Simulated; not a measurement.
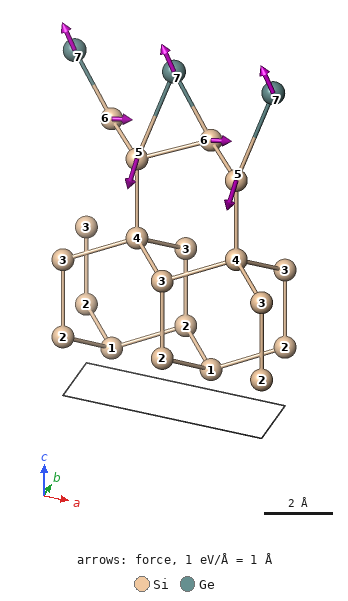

Starting geometry of a slab of composition Si$_{6}$Ge (cut from the Fd-3m phase) with the computed forces as purple arrows. A ball-and-stick model of the 2 × 1 repeat of the cell, outlined in the plane, without the vacuum, seen slightly off an axis.

Case: Ge put at a bridge Si-Si site. The slab is the (1 1 1) face of Si with Ge on it. 3 atoms are held fixed.

Computed with DFT PBEsol, scalar-relativistic, plane waves, PAW. Set-up: plane-wave cutoff 420 eV; k-point mesh 9 × 9 × 1; occupations gaussian; smearing width 0.05 eV; collinear spin; dipole correction; atoms relaxed in a fixed cell; force threshold 0.03 eV/Å; at most 70 steps.

> Is this structure relaxed? If not, where do the atoms go?

It isn't relaxed: the largest force vector, on Si5, is 0.99 eV/Å. The final displacements have little in common with the starting forces (cosine between the two patterns 0.00). The largest move is that of Ge7, 1.21 Å at 67° to the normal (+c side). Largest moves by element: Ge 1.21 Å, Si 0.07 Å. The cell stays as it was. Near-neighbour distances that change, for instance: Si5–Ge7 2.932 → 3.918 Å, Si6–Ge7 2.322 → 2.437 Å, Si4–Si5 2.412 → 2.370 Å, Si5–Si6 2.318 → 2.354 Å. Bond angles that change, for instance: Si5–Si6–Ge7 78.4° → 109.7°, Si5–Si6–Ge7 118.9° → 109.5°, Si4–Si5–Si6 106.9° → 109.5°. After 8 accepted moves (9 points after the start) the energy has fallen by 0.284 eV per cell of the calculation. The largest force component goes from 0.94 to 0.0092 eV/Å. 1 step only repeated the SCF at the same geometry. Cost: 15 min on 1 thread of Arm Neoverse V2 (shared host), peak memory 0.73 GiB.

Limits of the set-up: the periodic images lie only 3.8 Å apart, so the values are limited by the cell's size.
